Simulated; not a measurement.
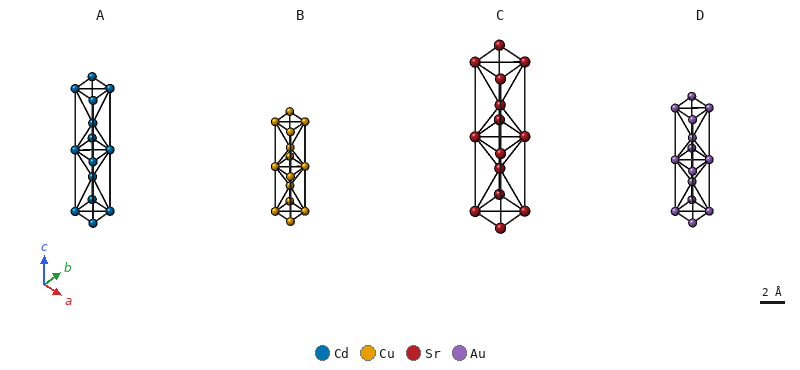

One structure type (space group P6_3/mmc for the parent) with different elements on its sites, each relaxed in cell and atoms to zero pressure (within 0.1 GPa). A ball-and-stick model of the cell of the calculation, seen from a free direction.

Computed with DFT PBEsol, scalar-relativistic, plane waves, PAW. (plane-wave cutoff 420 eV; occupations gaussian; smearing width 0.1 eV; no spin polarisation) The k-mesh is chosen for each cell (18×18×4, 18×18×6, 12×12×4).

Q: Give the formulas, and rank the crystals by volume per atom, smallest first.

A: B = Cu (11.3 Å³), D = Au (17.0 Å³), A = Cd (21.1 Å³), C = Sr (52.1 Å³).

Timing: 4 of the runs behind this (PBEsol cell relaxation; inputs of 4 atoms) took 28 s to 1.8 min of wall time each, on one thread of AMD EPYC 9R45 (Zen 5) or Arm Neoverse V1. The hosts were shared, and the program was a development build.
